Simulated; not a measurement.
**Mo2N: 8 runs along one coordinate**

System: Mo2N (R-3m, 6 atoms in the cell).
Method: DFT PBEsol, scalar-relativistic, plane waves, PAW, no spin polarisation.

The 8 runs differ only in the geometry, by a shift of atoms along one path in a fixed cell. The shift s is measured from run 5: Mo1 moves along the Cartesian direction (0.00, 0.00, −1.00), and Mo2, Mo3 and Mo4 with it in fixed proportion. The structure derives from a Materials Project entry.

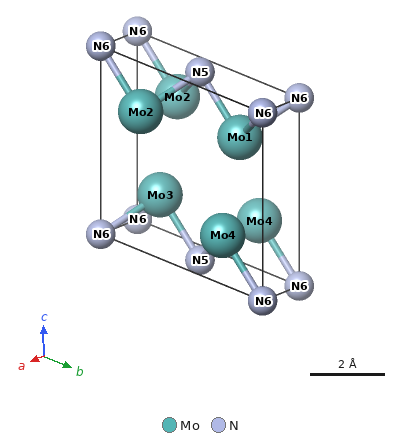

Figure 1. The structure of run 5 (ball-and-stick view of the cell of the calculation, seen slightly off an axis; atoms are numbered from 1 in the order of the input). An atom can appear more than once, as a periodic image.

## Input of run 5
```yaml
crystal:
  lattice:
    - [-1.4370541393, 2.4890507825, 0.0]
    - [-4.3111624178, -2.4890507825, 0.0]
    - [1.4370541393, 0.8296835942, 4.9251273269]
  atoms:
    - { symbol: Mo, position: [0.5, 0.7466323757, 0.7399193356] }
    - { symbol: Mo, position: [0.0, 0.2466323757, 0.7399193356] }
    - { symbol: Mo, position: [0.5, 0.2533676243, 0.2600806644] }
    - { symbol: Mo, position: [0.0, 0.7533676243, 0.2600806644] }
    - { symbol: "N", position: [0.5, 0.5, 0.0] }
    - { symbol: "N", position: [0.0, 0.0, 0.0] }
basis:
  ecutwfc: 420
kpoints:
  mp_grid: { grid: [16, 10, 10] }
hamiltonian:
  xc: pbesol
scf:
  occupations: { method: gaussian, width: 0.15 }
output:
  forces: true
  stress: true
  eigenvalues: true
```

Command:
```bash
dft run input.yaml --threads 2 --pin off --max-ram 5120MiB --backend cpu --events-out ev --progress --plain --runs-dir out
```

Run 4 differs from it as follows:
```diff
-    - { symbol: Mo, position: [0.5, 0.7466323757, 0.7399193356] }
-    - { symbol: Mo, position: [0.0, 0.2466323757, 0.7399193356] }
-    - { symbol: Mo, position: [0.5, 0.2533676243, 0.2600806644] }
-    - { symbol: Mo, position: [0.0, 0.7533676243, 0.2600806644] }
+    - { symbol: Mo, position: [0.5, 0.7500089792, 0.7500713547] }
+    - { symbol: Mo, position: [0.0, 0.2500089792, 0.7500713547] }
+    - { symbol: Mo, position: [0.5, 0.2499910208, 0.2499286453] }
+    - { symbol: Mo, position: [0.0, 0.7499910208, 0.2499286453] }
```

## Results, with one run withheld

```csv
run,shift s of Mo1 (Å),"free energy per atom, from the lowest run given (meV)",pressure (GPa),force along the path (eV/Å)
1,−0.1500,322.12,25.72,18.130
2,−0.1250,250.17,20.80,16.432
3,−0.1000,184.95,16.39,14.894
4,−0.0500,?,?,?
5,0.0000,0.00,3.49,6.300
6,0.1000,2.09,−1.30,−7.068
7,0.1500,90.15,−0.37,−13.959
8,0.2000,232.19,2.84,−19.888
```

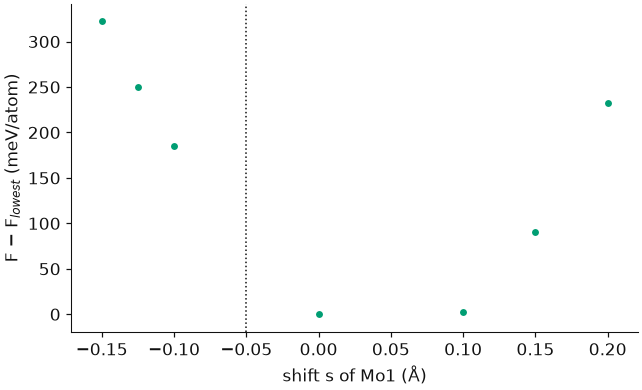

Figure 2. Free energy per atom of the runs given; the dotted line marks run 4.

Estimate the energy of run 4 from the others.

A cubic polynomial in the coordinate, fitted to the 7 runs given, misses them by at most 3.49 meV per atom. With x = s − 0.0107, it reads F = −6.948 − 781.22 x + 9282.9 x² + 8252.4 x³ (meV per atom). At run 4 it gives 72.83 meV per atom, and the run itself gives 74.60. The slope of the fit gives a force −dF/ds of 10.902 eV/Å along the path (summed over the atoms that move), and the printed forces give 11.366 eV/Å. The fit has its minimum at s = 0.0507 Å. The fit misses that run by 1.77 meV per atom.

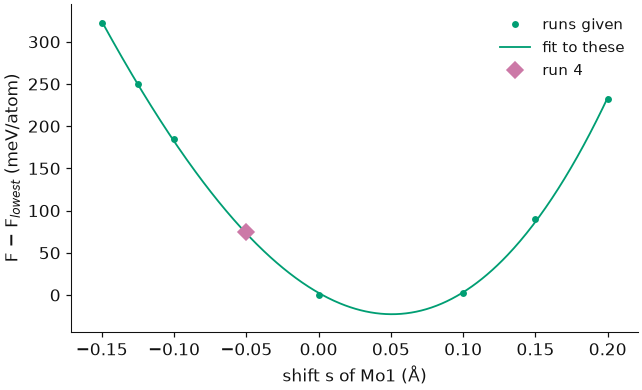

Figure 3. The fit and the withheld run.

## Output, shortened to warnings, some set-up lines, iterations and results (run 4)
```
Basis set: ecut = 420 eV, 1377 PW (Γ), exchange–correlation on 40×72×72 points (8 copies of the dense FFT grid, shifted against one another)
Symmetry: 8 space group operations
k-points: 468 of 1600
Initial density: superposition of atomic densities (neutral atoms: chi_scale 0, normalization atom), corrected by the library's trained network
[...]
SCF iter   1: F=—  HF=-20348.512397 eV  |F-HF|=—  |Δ(HF+E_count)|=         —  Δρ=1.81e-2  dr2=2.04e-1  ethr=1.77e-3  ⟨swp⟩=5.0  Hψ=68500  notcnv=0
SCF iter   2: F=—  HF=-20348.476767 eV  |F-HF|=—  |Δ(HF+E_count)|=   3.56e-2  Δρ=7.24e-3  dr2=2.94e-2  ethr=3.08e-4  ⟨swp⟩=1.2  Hψ=22646  notcnv=0
SCF iter   3: F=—  HF=-20348.472003 eV  |F-HF|=—  |Δ(HF+E_count)|=   4.76e-3  Δρ=1.62e-3  dr2=9.55e-4  ethr=4.46e-5  ⟨swp⟩=2.0  Hψ=25058  notcnv=0
SCF iter   4: F=—  HF=-20348.471910 eV  |F-HF|=—  |Δ(HF+E_count)|=   9.32e-5  Δρ=1.67e-4  dr2=1.40e-5  ethr=1.45e-6  ⟨swp⟩=2.5  Hψ=24657  notcnv=0
SCF iter   5: F=—  HF=-20348.471965 eV  |F-HF|=—  |Δ(HF+E_count)|=   5.52e-5  Δρ=3.77e-5  dr2=5.56e-7  ethr=2.12e-8  ⟨swp⟩=2.7  Hψ=31205  notcnv=0
SCF iter   6: F=-20348.471965 eV  HF=-20348.471965 eV  |F-HF|=2.62e-9  |Δ(HF+E_count)|=   1.34e-8  Δρ=5.44e-6  dr2=1.11e-8  ethr=1.52e-10  ⟨swp⟩=7.8  Hψ=71940  notcnv=0
SCF 1 converged in 6 iterations: F = -20348.471965 eV  dr2 = 1.11e-8
SCF converged after 6 iterations
Free energy (F): -20348.471965 eV
Harris-Foulkes:  -20348.471965 eV  (|F-HF|=2.62e-9)
Internal energy: -20348.435310 eV  (E = F + TS)
E sigma→0 (E₀):  -20348.453637 eV
Entropy (-TS):   -0.036655 eV (-6.109 meV/atom)
Fermi energy:    21.384383 eV
--- Per-component energies (eV) ---
  E_band       = -137.807555
  E_kinetic    = 2039.647997
  E_local      = -3484.924305  (includes V_loc(G=0)·N_el)
  E_nonlocal   = 669.622295
  E_hartree    = 1164.275575
  E_xc         = -852.855659
  E_vxc        = -1071.612370  (∫ρ·V_xc dr)
  E_paw        = -12820.672782  (= ΣΔE_a)
  E_vpaw       = -619.092884  (= ΣTr[D̂ρ^β])
  E_aug_tail   = 0.000412  (compensation charges beyond the density's cutoff)
  E_ewald      = -7064.422238
  E_core_change = 0.893395  (= ΣΔE_core)
  E_smearing   = -0.036655  (= −TS)
  E_closure    = -0.000000  (closes the sum)
  Σ components = -20348.471965   (vs F -20348.471965, Δ=0.00e0)
--- Forces (eV/Å), atoms counted from 1 ---
  atom   1  Mo    -0.00043960    -0.00025380    -2.84139707
  atom   2  Mo    -0.00043960    -0.00025380    -2.84139707
  atom   3  Mo     0.00043960     0.00025380     2.84139707
  atom   4  Mo     0.00043960     0.00025380     2.84139707
  atom   5  N      0.00000000     0.00000000    -0.00000000
  atom   6  N      0.00000000    -0.00000000    -0.00000000
  max |Σ_I F_I| component: 8.88e-16 eV/Å
--- Stress (GPa, compression-positive) ---
        9.838414       0.009827      -0.005093
        0.009827       9.827066      -0.002941
       -0.005094      -0.002941       7.264999
  P = ⅓ Tr σ = 8.9768 GPa (89.768 kbar)
```

Cost: 8 timed runs behind this (PBEsol single point; inputs of 6 atoms) needed 13 to 18 s of wall time each (median 14 s), on 2 threads of Intel Xeon 6975P-C (Granite Rapids). The hosts were shared with other jobs. The program was a development build.
